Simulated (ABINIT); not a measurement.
Run report: Ti, phonons q calculation (part 2 of 2)

Continued. System: Ti (P6/mmm, 3 atoms in the cell). Method: Kohn-Sham DFT of a periodic cell, PBEsol, PseudoDojo NC SR PBEsol v0.4.1 standard, no spin polarisation (ABINIT 10.8.3); cutoff 1034.03 eV, 6×6×8 k-mesh, cold smearing of 0.1 eV. The structure derives from a Materials Project entry.

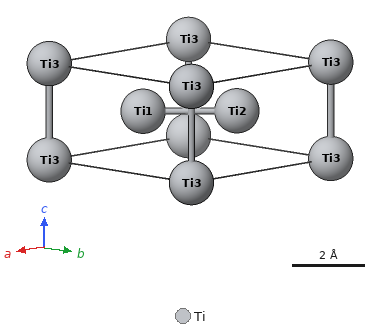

Fig. 1: The input geometry (ball-and-stick view of the cell of the calculation, seen at an oblique angle; atoms are numbered from 1 in the order of the input). An atom can appear more than once, as a periodic image.

**The program's output, continued**
```
 getcut: wavevector=  0.3333  0.3333  0.5000  ngfft=  48  48  30
         ecut(hartree)=     38.000   => boxcut(ratio)=   1.95753

--- Pseudopotential description ------------------------------------------------
- pspini: atom type   1  psp file is ./Ti.upf
  22.00000  12.00000  180301                  znucl, zion, pspdat
12 -116133 2 -1 1586                          pspcod,pspxc,lmax,lloc,mmax
     nproj     2     2     2

--------------------------------------------------------------------------------

 ==>  initialize data related to q vector <==

 The list of irreducible perturbations for this q vector is:
    1)    idir= 1    ipert=   1
    2)    idir= 3    ipert=   1
    3)    idir= 1    ipert=   3
    4)    idir= 3    ipert=   3

================================================================================

 The perturbation idir=   2  ipert=   1 is
 symmetric of a previously calculated perturbation.
 So, its SCF calculation is not needed.

 The perturbation idir=   1  ipert=   2 is
 symmetric of a previously calculated perturbation.
 So, its SCF calculation is not needed.

 The perturbation idir=   2  ipert=   2 is
 symmetric of a previously calculated perturbation.
 So, its SCF calculation is not needed.

 The perturbation idir=   3  ipert=   2 is
 symmetric of a previously calculated perturbation.
 So, its SCF calculation is not needed.

 The perturbation idir=   2  ipert=   3 is
 symmetric of a previously calculated perturbation.
 So, its SCF calculation is not needed.

--------------------------------------------------------------------------------
 Perturbation wavevector (in red.coord.)   0.333333  0.333333  0.500000
 Perturbation : displacement of atom   1   along direction   1
 The set of symmetries contains only one element for this perturbation.
 symkpt : not enough symmetry to change the number of k points.

--------------------------------------------------------------------------------

--------------------------------------------------------------------------------

 dfpt_looppert : total number of electrons, from k and k+q
  fully or partially occupied states are    3.600000E+01 and    3.600000E+01.
 Initialisation of the first-order wave-functions :
  ireadwf=   0

--- !BeginCycle
iteration_state: {dtset: 2, }
solver: {iscf: 7, nstep: 80, nline: 4, wfoptalg: 0, }
tolerances: {tolvrs: 1.00E-08, }
...

     iter   2DEtotal(Ha)        deltaE(Ha) residm    vres2
-ETOT  1   38.973139918535     -7.345E+03 1.418E+01 7.825E+04
 ETOT  2   418.74380001872      3.798E+02 1.063E+01 1.416E+06
 ETOT  3   7.4915606334432     -4.113E+02 3.471E+00 3.796E+03
 ETOT  4   5.9250452936137     -1.567E+00 1.364E+00 1.059E+03
 ETOT  5   5.7580807525407     -1.670E-01 4.292E-01 5.567E+02
 ETOT  6   5.6625627060509     -9.552E-02 4.665E-01 2.939E+02
 ETOT  7   5.5896330879375     -7.293E-02 1.369E-01 5.600E+01
 ETOT  8   5.5756775982297     -1.396E-02 2.553E-01 1.180E+01
 ETOT  9   5.5728294727093     -2.848E-03 1.194E-01 2.201E+00
 ETOT 10   5.5721821622262     -6.473E-04 2.156E-01 1.464E-01
 ETOT 11   5.5721387795199     -4.338E-05 1.026E-01 9.104E-03
 ETOT 12   5.5721360678851     -2.712E-06 2.335E-01 1.133E-03
 ETOT 13   5.5721357913523     -2.765E-07 8.969E-02 3.727E-04
 ETOT 14   5.5721357234795     -6.787E-08 2.577E-01 1.838E-04
 ETOT 15   5.5721356686569     -5.482E-08 7.881E-02 1.130E-05
 ETOT 16   5.5721356649708     -3.686E-09 2.862E-01 1.421E-06
 ETOT 17   5.5721356647652     -2.055E-10 7.339E-02 8.385E-07
 ETOT 18   5.5721356645769     -1.883E-10 3.183E-01 2.452E-07
 ETOT 19   5.5721356644496     -1.273E-10 8.135E-02 4.950E-08
 ETOT 20   5.5721356643759     -7.367E-11 3.542E-01 6.059E-09

 At SCF step   20       vres2   =  6.06E-09 < tolvrs=  1.00E-08 =>converged.
================================================================================

 ----iterations are completed or convergence reached----

 Mean square residual over all n,k,spin=   27.762E-05; max=  35.424E-02

 2DEtotal=    0.5572135664E+01 Ha. Also 2DEtotal=    0.151625535778E+03 eV
    (2DErelax=   -7.3784085679E+03 Ha. 2DEnonrelax=    7.3839807035E+03 Ha)
    (  non-var. 2DEtotal :    5.5721427892E+00 Ha)

--------------------------------------------------------------------------------
 Perturbation wavevector (in red.coord.)   0.333333  0.333333  0.500000
 Perturbation : displacement of atom   1   along direction   3
 The set of symmetries contains only one element for this perturbation.
 symkpt : not enough symmetry to change the number of k points.

--------------------------------------------------------------------------------

--------------------------------------------------------------------------------

 dfpt_looppert : total number of electrons, from k and k+q
  fully or partially occupied states are    3.600000E+01 and    3.600000E+01.
 Initialisation of the first-order wave-functions :
  ireadwf=   0

--- !BeginCycle
iteration_state: {dtset: 2, }
solver: {iscf: 7, nstep: 80, nline: 4, wfoptalg: 0, }
tolerances: {tolvrs: 1.00E-08, }
...

     iter   2DEtotal(Ha)        deltaE(Ha) residm    vres2
-ETOT  1   8.1615628935730     -2.950E+03 7.073E+00 5.279E+03
 ETOT  2   4.4685399067991     -3.693E+00 9.840E-01 8.322E+02
 ETOT  3   4.3052101637156     -1.633E-01 1.764E-01 3.767E+02
 ETOT  4   4.3192912572505      1.408E-02 4.273E-01 5.627E+02
 ETOT  5   4.1551203858323     -1.642E-01 8.126E-02 3.465E+00
 ETOT  6   4.1564795081142      1.359E-03 2.190E-01 1.058E+01
 ETOT  7   4.1533895868917     -3.090E-03 3.720E-02 3.553E-01
 ETOT  8   4.1532798144432     -1.098E-04 1.128E-01 2.945E-02
 ETOT  9   4.1532697673926     -1.005E-05 2.582E-02 8.913E-03
 ETOT 10   4.1532668006236     -2.967E-06 5.846E-02 3.237E-03
 ETOT 11   4.1532656130695     -1.188E-06 2.521E-02 1.657E-04
 ETOT 12   4.1532655997100     -1.336E-08 3.030E-02 3.146E-04
 ETOT 13   4.1532654966597     -1.031E-07 2.488E-02 4.504E-06
 ETOT 14   4.1532654929576     -3.702E-09 2.430E-02 8.739E-07
 ETOT 15   4.1532654923137     -6.439E-10 2.472E-02 9.173E-07
 ETOT 16   4.1532654919048     -4.088E-10 2.428E-02 2.890E-07
 ETOT 17   4.1532654919085      3.638E-12 2.466E-02 8.702E-08
 ETOT 18   4.1532654918712     -3.729E-11 2.428E-02 2.449E-09

 At SCF step   18       vres2   =  2.45E-09 < tolvrs=  1.00E-08 =>converged.
================================================================================

 ----iterations are completed or convergence reached----

 Mean square residual over all n,k,spin=   19.653E-06; max=  24.283E-03

 2DEtotal=    0.4153265492E+01 Ha. Also 2DEtotal=    0.113016111481E+03 eV
    (2DErelax=   -2.9535391208E+03 Ha. 2DEnonrelax=    2.9576923863E+03 Ha)
    (  non-var. 2DEtotal :    4.1532638426E+00 Ha)

--------------------------------------------------------------------------------
 Perturbation wavevector (in red.coord.)   0.333333  0.333333  0.500000
 Perturbation : displacement of atom   3   along direction   1
 The set of symmetries contains only one element for this perturbation.
 symkpt : not enough symmetry to change the number of k points.

--------------------------------------------------------------------------------

--------------------------------------------------------------------------------

 dfpt_looppert : total number of electrons, from k and k+q
  fully or partially occupied states are    3.600000E+01 and    3.600000E+01.
 Initialisation of the first-order wave-functions :
  ireadwf=   0

--- !BeginCycle
iteration_state: {dtset: 2, }
solver: {iscf: 7, nstep: 80, nline: 4, wfoptalg: 0, }
tolerances: {tolvrs: 1.00E-08, }
...

     iter   2DEtotal(Ha)        deltaE(Ha) residm    vres2
-ETOT  1   14.194907344192     -7.302E+03 2.334E+01 7.307E+02
 ETOT  2   5.7444485936742     -8.450E+00 8.411E-01 1.842E+03
 ETOT  3   4.9674809513202     -7.770E-01 5.845E-01 2.445E+02
 ETOT  4   5.1214293431197      1.539E-01 2.695E-01 8.540E+02
 ETOT  5   4.8729285600933     -2.485E-01 3.369E-01 4.196E+00
 ETOT  6   4.8712699958672     -1.659E-03 1.296E-01 3.398E+00
 ETOT  7   4.8712407865726     -2.921E-05 2.539E-01 3.971E+00
 ETOT  8   4.8701178597724     -1.123E-03 8.413E-02 1.751E-01
 ETOT  9   4.8700660279558     -5.183E-05 1.937E-01 3.211E-02
 ETOT 10   4.8700567961417     -9.232E-06 7.083E-02 6.826E-03
 ETOT 11   4.8700545053910     -2.291E-06 1.482E-01 3.896E-04
 ETOT 12   4.8700544244305     -8.096E-08 6.066E-02 3.762E-04
 ETOT 13   4.8700543000426     -1.244E-07 1.136E-01 1.310E-05
 ETOT 14   4.8700542923301     -7.713E-09 5.243E-02 6.648E-07
 ETOT 15   4.8700542913760     -9.541E-10 9.837E-02 7.426E-07
 ETOT 16   4.8700542910249     -3.511E-10 4.549E-02 3.019E-07
 ETOT 17   4.8700542908558     -1.692E-10 9.644E-02 6.890E-09

 At SCF step   17       vres2   =  6.89E-09 < tolvrs=  1.00E-08 =>converged.
================================================================================

 ----iterations are completed or convergence reached----

 Mean square residual over all n,k,spin=   79.296E-06; max=  96.437E-03

 2DEtotal=    0.4870054291E+01 Ha. Also 2DEtotal=    0.132520928347E+03 eV
    (2DErelax=   -7.3109821420E+03 Ha. 2DEnonrelax=    7.3158521962E+03 Ha)
    (  non-var. 2DEtotal :    4.8700706576E+00 Ha)

--------------------------------------------------------------------------------
 Perturbation wavevector (in red.coord.)   0.333333  0.333333  0.500000
 Perturbation : displacement of atom   3   along direction   3
 Found     2 symmetries that leave the perturbation invariant.
 symkpt : the number of k-points, thanks to the symmetries,
 is reduced to   168 .

--------------------------------------------------------------------------------

--------------------------------------------------------------------------------

 dfpt_looppert : total number of electrons, from k and k+q
  fully or partially occupied states are    3.600000E+01 and    3.600000E+01.
 Initialisation of the first-order wave-functions :
  ireadwf=   0

--- !BeginCycle
iteration_state: {dtset: 2, }
solver: {iscf: 7, nstep: 80, nline: 4, wfoptalg: 0, }
tolerances: {tolvrs: 1.00E-08, }
...

     iter   2DEtotal(Ha)        deltaE(Ha) residm    vres2
-ETOT  1   6.9437681416047     -2.939E+03 1.264E+01 7.870E+03
 ETOT  2   3.2097020678879     -3.734E+00 3.012E-01 3.855E+02
 ETOT  3   3.0124617134615     -1.972E-01 8.587E-02 7.567E+01
 ETOT  4   2.9659127599615     -4.655E-02 4.181E-02 2.028E+01
 ETOT  5   2.9659258495930      1.309E-05 1.971E-02 2.664E+01
 ETOT  6   2.9579921948010     -7.934E-03 2.525E-02 3.427E-01
 ETOT  7   2.9578731687292     -1.190E-04 1.227E-02 1.461E-01
 ETOT  8   2.9578232644661     -4.990E-05 2.087E-02 6.066E-03
 ETOT  9   2.9578226942562     -5.702E-07 9.625E-03 1.351E-02
 ETOT 10   2.9578183390821     -4.355E-06 1.806E-02 1.457E-04
 ETOT 11   2.9578181858782     -1.532E-07 7.953E-03 4.081E-06
 ETOT 12   2.9578181743640     -1.151E-08 1.575E-02 3.991E-05
 ETOT 13   2.9578181585647     -1.580E-08 6.741E-03 2.598E-06
 ETOT 14   2.9578181568808     -1.684E-09 1.373E-02 3.703E-07
 ETOT 15   2.9578181565329     -3.479E-10 5.783E-03 8.812E-08
 ETOT 16   2.9578181564851     -4.775E-11 1.195E-02 1.188E-08
 ETOT 17   2.9578181564288     -5.639E-11 4.991E-03 1.147E-10

 At SCF step   17       vres2   =  1.15E-10 < tolvrs=  1.00E-08 =>converged.
================================================================================

 ----iterations are completed or convergence reached----

 Mean square residual over all n,k,spin=   13.870E-06; max=  49.910E-04

 2DEtotal=    0.2957818156E+01 Ha. Also 2DEtotal=    0.804863323000E+02 eV
    (2DErelax=   -2.9433780010E+03 Ha. 2DEnonrelax=    2.9463358192E+03 Ha)
    (  non-var. 2DEtotal :    2.9578214144E+00 Ha)

================================================================================

 ---- first-order wavefunction calculations are completed ----

 ==> Compute Derivative Database <==

  Dynamical matrix, in cartesian coordinates,
   if specified in the inputs, asr has been imposed
     j1       j2             matrix element
  dir pert dir pert     real part    imaginary part

   1    1   1    1         0.0747962938        -0.0000000000
   1    1   2    1        -0.0000000000         0.0011782202
   1    1   1    2        -0.0100000047        -0.0173205162
   1    1   2    2         0.0173205163        -0.0100000048
   1    1   3    3        -0.0018444454         0.0010626091

   2    1   1    1        -0.0000000000        -0.0011782202
   2    1   2    1         0.0747962938        -0.0000000000
   2    1   1    2         0.0173205163        -0.0100000048
   2    1   2    2         0.0100000047         0.0173205162
   2    1   3    3        -0.0010626091        -0.0018444454

   3    1   3    1         0.1456036949        -0.0000000000
   3    1   1    3        -0.0215431921         0.0124403764
   3    1   2    3        -0.0124403764        -0.0215431921

   1    2   1    1        -0.0100000047         0.0173205162
   1    2   2    1         0.0173205163         0.0100000048
   1    2   1    2         0.0747962938        -0.0000000000
   1    2   2    2        -0.0000000000        -0.0011782202
   1    2   3    3         0.0000019762        -0.0021286411

   2    2   1    1         0.0173205163         0.0100000048
   2    2   2    1         0.0100000047        -0.0173205162
   2    2   1    2        -0.0000000000         0.0011782202
   2    2   2    2         0.0747962938        -0.0000000000
   2    2   3    3        -0.0021286411        -0.0000019762

   3    2   3    2         0.1456036949        -0.0000000000
   3    2   1    3        -0.0000020859        -0.0248771398
   3    2   2    3        -0.0248771398         0.0000020859

   1    3   3    1        -0.0215431958        -0.0124403779
   1    3   3    2        -0.0000020854         0.0248771438
   1    3   1    3         0.0653537365         0.0000000000

   2    3   3    1        -0.0124403779         0.0215431958
   2    3   3    2        -0.0248771438        -0.0000020854
   2    3   2    3         0.0653537365         0.0000000000

   3    3   1    1        -0.0018443601        -0.0010620011
   3    3   2    1        -0.0010620010         0.0018443601
   3    3   1    2         0.0000024602         0.0021282633
   3    3   2    2        -0.0021282633         0.0000024602
   3    3   3    3         0.1036942850         0.0000000000

  Phonon wavevector (reduced coordinates) :  0.33333  0.33333  0.50000
 Phonon energies in Hartree :
   6.206249E-04  7.727187E-04  7.727187E-04  9.329897E-04  9.329897E-04
   1.081671E-03  1.148835E-03  1.349047E-03  1.349047E-03
 Phonon frequencies in cm-1    :
   1.362114E+02  1.695922E+02  1.695922E+02  2.047676E+02  2.047676E+02
   2.373993E+02  2.521401E+02  2.960816E+02  2.960816E+02

== END DATASET(S) ==============================================================
================================================================================

 -outvars: echo values of variables after computation  --------
            acell      8.6310875442E+00  8.6310875442E+00  5.3408276352E+00 Bohr
           etotal1    -1.7790288994E+02
           etotal2     2.9578181564E+00
            fcart1     2.0798037400E-29 -3.6023257473E-29 -0.0000000000E+00
                       2.0798037400E-29 -3.6023257473E-29 -0.0000000000E+00
                      -4.1596074799E-29  7.2046514946E-29 -0.0000000000E+00
            fcart2     0.0000000000E+00  0.0000000000E+00  0.0000000000E+00
                       0.0000000000E+00  0.0000000000E+00  0.0000000000E+00
                       0.0000000000E+00  0.0000000000E+00  0.0000000000E+00
            rprim      1.0000000000E+00  0.0000000000E+00  0.0000000000E+00
                      -5.0000000000E-01  8.6602540380E-01  0.0000000000E+00
                       0.0000000000E+00  0.0000000000E+00  1.0000000000E+00
           strten1     1.2152482634E-04  1.2152482585E-04  1.3455556031E-04
                       0.0000000000E+00  0.0000000000E+00  0.0000000000E+00
           strten2     0.0000000000E+00  0.0000000000E+00  0.0000000000E+00
                       0.0000000000E+00  0.0000000000E+00  0.0000000000E+00
           xangst      2.2836874153E+00  1.3184875440E+00  1.4131221350E+00
                      -8.4513411650E-17  2.6369750880E+00  1.4131221350E+00
                       0.0000000000E+00  0.0000000000E+00  0.0000000000E+00
             xred      6.6666666667E-01  3.3333333333E-01  5.0000000000E-01
                       3.3333333333E-01  6.6666666667E-01  5.0000000000E-01
                       0.0000000000E+00  0.0000000000E+00  0.0000000000E+00
 Calculation completed.
```

The run was set up as follows.

**Input file**
```
# Datasets
ndtset 2

# Pseudopotentials
pp_dirpath "./"
pseudos "Ti.upf"

# Structure
acell 4.5673748306 4.5673748306 2.82624427 Angstrom
rprim
     1.0000000000     0.0000000000     0.0000000000
    -0.5000000000     0.8660254038     0.0000000000
     0.0000000000     0.0000000000     1.0000000000
ntypat 1
znucl 22
natom 3
typat 1 1 1
xred
            2/3            1/3            1/2
            1/3            2/3            1/2
            0.0            0.0            0.0

# Plane-wave basis
ecut 38.0

# k points
ngkpt 6 6 8
nshiftk 1
shiftk 0.0 0.0 0.0

# Exchange and correlation
ixc -116133

# Bands and occupations
nband 26
occopt 4
tsmear 0.00367493

# SCF cycle
nstep 80

# Output
prteig 0
prtebands 0
prtwf 0
prtden 0
prtpot 0

# Dataset 1: ground state
kptopt1 1
tolvrs1 1.0e-15
prtwf1 1
tolwfr1 1.0e-14
nbdbuf1 4
nline1 6

# Dataset 2: atomic displacements at q = 0.3333333333 0.3333333333 0.5
rfphon2 1
rfatpol2 1 3
rfdir2 1 1 1
getwfk2 1
kptopt2 3
nqpt2 1
qpt2 1/3 1/3 1/2
tolvrs2 1.0e-8
```

Launch command:
```bash
mpirun --bind-to none -np 4 abinit run.abi > log 2>&1
```

**Summary**

| quantity | value |
| --- | --- |
| outcome | converged |
| space group (tolerance 0.01 Å) | P6/mmm (191) |
| electrons treated | 36 |
| free energy | −4840.9843 eV |
| Fermi energy | 9.981 eV |
| gap on the k-point mesh | none (metallic) |
| pressure | −3.70 GPa |
| largest force (length of the vector) | under 0.001 eV/Å |
| hardware | 4 threads of Arm Neoverse V2, 24 GiB of memory available, shared host |

**Remarks**

Further notes kept with the run: chneut/=0 not allowed with q/=0 => chneut reset to 0 locally; asr/=0 not allowed with q/=0 => asr reset to 0 locally. Points of doubt noted for this run: k mesh coarse for metal response.
